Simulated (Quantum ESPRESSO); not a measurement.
## Run report: Cu, fields calculation (part 2 of 2)

The same run, continued: Cu (1 atom in the cell); Kohn-Sham DFT of a periodic cell, PBE with D3M(BJ), GBRV 1.5 PBE, no spin polarisation (Quantum ESPRESSO 7.5); cutoff 612.26 eV, 4×4×4 k-mesh, tetrahedra. The structure derives from a Materials Project entry. The settings are looser than a standard set-up, so the numbers are not reference values.

Geometry of the input (Å; fractional positions):
```
-1.4540  1.4643  1.3740
1.4487  -1.4680  1.3723
1.4252  1.4392  -1.3778
Cu 0.0000  0.0000  0.0000
```

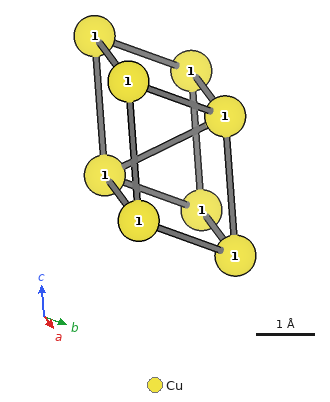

*The structure as given in the input (ball-and-stick view of the cell of the calculation, seen slightly off an axis; atoms are numbered from 1 in the order of the input). An atom can appear more than once, as a periodic image.*

Log, continued
```
   -95.9645 -53.4190 -53.3415 -53.3115  12.0439  12.8216  13.1984  14.4359
    14.6339  17.0027  25.7820  26.4743  34.3995  42.1719  45.5833  51.4048

          k =-0.0017-0.2132 0.2254 (   385 PWs)   bands (ev):

   -95.9739 -53.3755 -53.3169 -53.2924   9.3702  13.0629  13.4287  14.3252
    14.4464  14.5849  30.7460  36.7533  37.9385  39.4680  41.9326  46.7979

          k =-0.4322-0.0049-0.4522 (   390 PWs)   bands (ev):

   -95.9643 -53.4139 -53.3587 -53.3023  11.4880  12.6297  14.5427  14.7593
    15.3478  16.2009  21.5201  33.5637  34.1948  37.9491  40.9992  51.2391

          k =-0.2144 0.2107-0.4515 (   389 PWs)   bands (ev):

   -95.9646 -53.4028 -53.3553 -53.3144  12.0330  12.8183  13.2003  14.3880
    14.8747  17.1223  25.7961  26.2978  33.6210  41.7066  44.4111  51.7754

          k =-0.8679-0.4361-0.4536 (   392 PWs)   bands (ev):

   -95.9650 -53.4373 -53.3387 -53.2939  11.4677  12.6830  14.5041  14.7629
    15.3245  16.0645  21.3340  33.7762  34.6648  38.2220  41.3067  50.7548

          k = 0.0026 0.2138 0.2260 (   386 PWs)   bands (ev):

   -95.9737 -53.3579 -53.3198 -53.3087   9.3826  13.0654  13.4477  14.3326
    14.4242  14.5773  30.8596  36.8012  37.8141  39.4654  41.8669  46.6360

          k = 0.2204 0.4294 0.2267 (   398 PWs)   bands (ev):

   -95.9643 -53.4055 -53.3541 -53.3140  12.0605  12.8114  13.2037  14.4311
    14.6340  17.0433  25.7189  26.4770  34.4804  42.2096  45.5610  51.3168

          k =-0.4331-0.2175 0.2246 (   397 PWs)   bands (ev):

   -95.9645 -53.4148 -53.3480 -53.3096  12.0450  12.8148  13.2011  14.4261
    14.6834  17.0361  25.6963  26.4900  34.3104  41.8469  45.6973  51.8856

          k =-0.2152-0.0018 0.2253 (   386 PWs)   bands (ev):

   -95.9739 -53.3664 -53.3315 -53.2874   9.3884  13.0203  13.4545  14.3146
    14.4779  14.5885  30.9211  36.5788  37.7140  39.1988  41.7601  47.2418

          k = 0.2187 0.2162 0.4521 (   392 PWs)   bands (ev):

   -95.9644 -53.3992 -53.3519 -53.3230  12.0245  12.7880  13.2337  14.4299
    14.8767  17.2029  25.6204  25.9787  34.2989  42.0097  44.6837  50.6387

          k = 0.4365 0.4319 0.4528 (   393 PWs)   bands (ev):

   -95.9640 -53.3764 -53.3569 -53.3495  12.7361  12.7588  12.8473  14.6364
    14.7490  23.0561  23.3097  23.6026  24.5950  54.4299  54.6556  55.4291

          k =-0.2170-0.2150 0.4507 (   392 PWs)   bands (ev):

   -95.9649 -53.4182 -53.3508 -53.3014  12.0069  12.7787  13.2179  14.4561
    14.8848  17.1459  25.5685  25.8992  34.4856  42.1652  44.8415  50.5888

          k = 0.0009 0.0006 0.4514 (   399 PWs)   bands (ev):

   -95.9654 -53.3714 -53.3519 -53.3387  11.3450  13.3141  13.6936  13.7536
    14.2735  15.6503  31.1876  31.5382  32.8581  34.0805  47.8841  48.5110

          k =-0.4297 0.2089-0.2262 (   394 PWs)   bands (ev):

   -95.9657 -53.3956 -53.3480 -53.3200  11.9819  12.8169  13.1648  14.4506
    14.7104  16.9310  25.1453  26.7449  34.7437  42.4614  45.8246  51.4236

          k =-0.2118 0.4245-0.2255 (   394 PWs)   bands (ev):

   -95.9660 -53.4050 -53.3547 -53.3015  11.9699  12.8142  13.1452  14.4794
    14.6782  16.8790  25.2339  26.5388  35.0942  42.8918  45.9328  51.4523

          k =-0.8653-0.2224-0.2276 (   397 PWs)   bands (ev):

   -95.9580 -53.4227 -53.3636 -53.3405  12.2485  12.6531  13.7353  14.2212
    15.2372  20.0809  22.3547  28.1020  31.8414  38.2707  42.0479  47.1363

          k =-0.6475-0.0067-0.2269 (   398 PWs)   bands (ev):

   -95.9577 -53.3975 -53.3861 -53.3456  12.2464  12.6800  13.6851  14.2373
    15.2624  20.2590  22.5056  27.7568  31.4882  38.6550  42.0340  46.8849

          k =-0.2135 0.2113-0.0001 (   392 PWs)   bands (ev):

   -95.9750 -53.3626 -53.3201 -53.2932   9.2270  13.1848  13.3082  14.2887
    14.4019  14.6387  29.4584  38.0692  39.2318  40.5693  42.7637  45.9395

          k = 0.0043 0.4270 0.0006 (   397 PWs)   bands (ev):

   -95.9664 -53.3752 -53.3438 -53.3329  11.0067  13.2032  13.7754  13.9244
    14.3579  15.1957  30.8747  32.5762  33.0769  35.1666  49.1101  49.5645

          k =-0.6492-0.2199-0.0015 (   404 PWs)   bands (ev):

   -95.9576 -53.4249 -53.3603 -53.3435  12.1791  12.6086  13.8889  14.1915
    15.2634  19.7457  21.8426  29.5645  33.2696  37.5092  39.9385  47.6552

          k =-0.4314-0.0043-0.0008 (   396 PWs)   bands (ev):

   -95.9662 -53.3661 -53.3530 -53.3341  11.0682  13.2105  13.7366  13.9284
    14.3361  15.2833  30.6320  32.6832  32.8467  35.1738  49.2768  49.5859

          k =-0.0052-0.4276-0.4519 (   390 PWs)   bands (ev):

   -95.9645 -53.4204 -53.3408 -53.3118  11.4797  12.6811  14.4853  14.7516
    15.3443  16.1130  21.3981  33.8724  34.4647  38.1983  41.2377  50.6143

          k = 0.2127-0.2120-0.4512 (   389 PWs)   bands (ev):

   -95.9647 -53.3954 -53.3631 -53.3134  12.0282  12.8214  13.1947  14.3885
    14.8754  17.1164  25.8403  26.2305  33.6546  41.7173  44.4582  51.8179

          k =-0.4408-0.8588-0.4534 (   388 PWs)   bands (ev):

   -95.9649 -53.4273 -53.3549 -53.2885  11.4740  12.6252  14.5626  14.7729
    15.3279  16.1356  21.4297  33.5352  34.3753  37.9993  41.0827  51.4454

          k = 0.2110-0.4251-0.2258 (   392 PWs)   bands (ev):

   -95.9658 -53.3965 -53.3431 -53.3230  11.9733  12.8286  13.1544  14.4603
    14.6654  16.8912  25.2657  26.6738  34.8635  42.7778  45.7803  51.4954

          k = 0.4288-0.2095-0.2251 (   394 PWs)   bands (ev):

   -95.9660 -53.3947 -53.3674 -53.2994  11.9749  12.8049  13.1482  14.4664
    14.7269  16.9097  25.1403  26.5948  34.9602  42.5635  46.0039  51.3866

          k =-0.2247-0.8564-0.2273 (   399 PWs)   bands (ev):

   -95.9580 -53.4133 -53.3787 -53.3353  12.2513  12.6734  13.6930  14.2399
    15.2382  20.2321  22.4291  27.7817  31.5093  38.7351  42.1295  46.9948

          k =-0.0069-0.6408-0.2266 (   398 PWs)   bands (ev):

   -95.9578 -53.4064 -53.3690 -53.3530  12.2484  12.6576  13.7243  14.2139
    15.2598  20.1031  22.4062  28.0892  31.8222  38.2161  41.9817  47.0887

          k =-0.4374-0.4325-0.9041 (   396 PWs)   bands (ev):

   -95.9671 -53.4210 -53.3363 -53.2948  11.3985  12.8812  14.3807  14.6488
    15.2827  15.5930  20.6396  35.4441  35.8877  39.5178  42.4689  50.2268

          k =-0.2196-0.2168-0.9034 (   410 PWs)   bands (ev):

   -95.9591 -53.4076 -53.3654 -53.3450  12.2310  12.5798  13.8853  14.1546
    15.1857  19.6587  21.4483  29.7106  33.3507  37.9014  40.4016  48.3503

          k =-0.8731-0.8637-0.9056 (   392 PWs)   bands (ev):

   -95.9510 -53.4162 -53.3878 -53.3790  11.8386  11.8944  15.0905  15.1681
    15.2056  24.1535  24.5513  26.3168  30.0794  30.7880  33.4999  56.2658

     the Fermi energy is    16.9348 ev

!    total energy              =    -403.88620929 Ry
     estimated scf accuracy    <          1.3E-10 Ry

     The total energy is the sum of the following terms:
     one-electron contribution =    -264.10825626 Ry
     hartree contribution      =     143.89051097 Ry
     xc contribution           =     -38.82371871 Ry
     ewald contribution        =    -244.74273536 Ry
     DFT-D3 Dispersion         =      -0.10200994 Ry

     convergence has been achieved in  20 iterations

     Forces acting on atoms (cartesian axes, Ry/au):

     atom    1 type  1   force =     0.00000000    0.00000000    0.00000000

     Total force =     0.000000     Total SCF correction =     0.000000

     Computing stress (Cartesian axis) and pressure

          total   stress  (Ry/bohr**3)                   (kbar)     P=     -121.82
  -0.00093968   0.00027358   0.00012431         -138.23       40.24       18.29
   0.00027358  -0.00099241   0.00012557           40.24     -145.99       18.47
   0.00012431   0.00012557  -0.00055233           18.29       18.47      -81.25

=------------------------------------------------------------------------------=
   JOB DONE.
=------------------------------------------------------------------------------=
```

File pp_density.out
```
This program is part of the open-source Quantum ESPRESSO suite
     for quantum simulation of materials; please cite
         "P. Giannozzi et al., J. Phys.:Condens. Matter 21 395502 (2009);
         "P. Giannozzi et al., J. Phys.:Condens. Matter 29 465901 (2017);
         "P. Giannozzi et al., J. Chem. Phys. 152 154105 (2020);
          URL
     in publications or presentations arising from this work. More details at

     ./tmp/pwscf.save/

     IMPORTANT: XC functional enforced from input :
     Exchange-correlation= PBE
                           (   1   4   3   4   0   0   0)
     Any further DFT definition will be discarded
     Please, verify this is what you really want

     G-vector sticks info
     --------------------
     sticks:   dense  smooth     PW     G-vecs:    dense   smooth      PW
     Sum         585     285    125                 8907     3125     897

     Using Slab Decomposition

     Check: negative core charge=   -0.000001

     Calling punch_plot, plot_num =   0
     Writing data to file  density.dat
     Reading data from file  density.dat

     Writing data to be plotted to file density.cube
     Plot Type: 3D                     Output format: Gaussian cube

=------------------------------------------------------------------------------=
   JOB DONE.
=------------------------------------------------------------------------------=
```

File pp_potential.out
```
This program is part of the open-source Quantum ESPRESSO suite
     for quantum simulation of materials; please cite
         "P. Giannozzi et al., J. Phys.:Condens. Matter 21 395502 (2009);
         "P. Giannozzi et al., J. Phys.:Condens. Matter 29 465901 (2017);
         "P. Giannozzi et al., J. Chem. Phys. 152 154105 (2020);
          URL
     in publications or presentations arising from this work. More details at

     ./tmp/pwscf.save/

     IMPORTANT: XC functional enforced from input :
     Exchange-correlation= PBE
                           (   1   4   3   4   0   0   0)
     Any further DFT definition will be discarded
     Please, verify this is what you really want

     G-vector sticks info
     --------------------
     sticks:   dense  smooth     PW     G-vecs:    dense   smooth      PW
     Sum         585     285    125                 8907     3125     897

     Using Slab Decomposition

     Check: negative core charge=   -0.000001

     Calling punch_plot, plot_num =  11
     Writing data to file  potential.dat
     Reading data from file  potential.dat

     Writing data to be plotted to file potential.cube
     Plot Type: 3D                     Output format: Gaussian cube

=------------------------------------------------------------------------------=
   JOB DONE.
=------------------------------------------------------------------------------=
```

File pp_potential_ks.out
```
This program is part of the open-source Quantum ESPRESSO suite
     for quantum simulation of materials; please cite
         "P. Giannozzi et al., J. Phys.:Condens. Matter 21 395502 (2009);
         "P. Giannozzi et al., J. Phys.:Condens. Matter 29 465901 (2017);
         "P. Giannozzi et al., J. Chem. Phys. 152 154105 (2020);
          URL
     in publications or presentations arising from this work. More details at

     ./tmp/pwscf.save/

     IMPORTANT: XC functional enforced from input :
     Exchange-correlation= PBE
                           (   1   4   3   4   0   0   0)
     Any further DFT definition will be discarded
     Please, verify this is what you really want

     G-vector sticks info
     --------------------
     sticks:   dense  smooth     PW     G-vecs:    dense   smooth      PW
     Sum         585     285    125                 8907     3125     897

     Using Slab Decomposition

     Check: negative core charge=   -0.000001

     Calling punch_plot, plot_num =   1
     Writing data to file  potential_ks.dat
     Reading data from file  potential_ks.dat

     Writing data to be plotted to file potential_ks.cube
     Plot Type: 3D                     Output format: Gaussian cube

=------------------------------------------------------------------------------=
   JOB DONE.
=------------------------------------------------------------------------------=
```

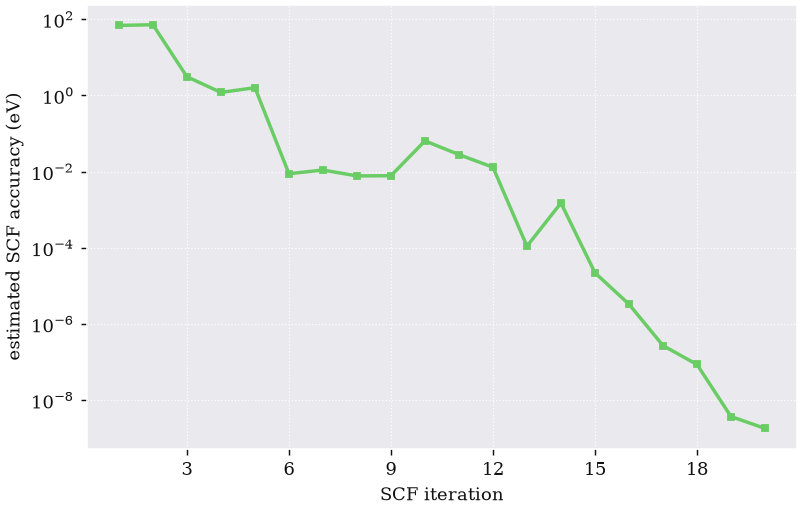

*Convergence of the self-consistent field: estimated SCF accuracy against the iteration.*

The field takes 20 iterations in all.

Results in brief

- outcome: converged
- space group (tolerance 0.01 Å): P-1 (2)
- electrons treated: 19
- free energy: −5495.1518 eV
- Fermi energy: 16.935 eV
- gap on the k-point mesh: none (metallic)
- pressure: −12.18 GPa
- largest force (length of the vector): under 0.001 eV/Å
- wall time: 6.9 s
- peak memory: 0.07 GiB

Notes

Settings noted for this run: smearing set to tetrahedra (from cold); width removed; k set to [4, 4, 4] (from [13, 13, 13]). The settings depart from the standard set-up of this series, which can bear on the numbers. Notes on the run: BEWARE:  force calculation with tetrahedra (not recommanded); BEWARE: stress calculation with tetrahedra (not recommanded). Points of doubt noted for this run: coarse mesh.

Hardware used: one thread of Intel Xeon 6975P-C (Granite Rapids). The host was shared with other jobs.
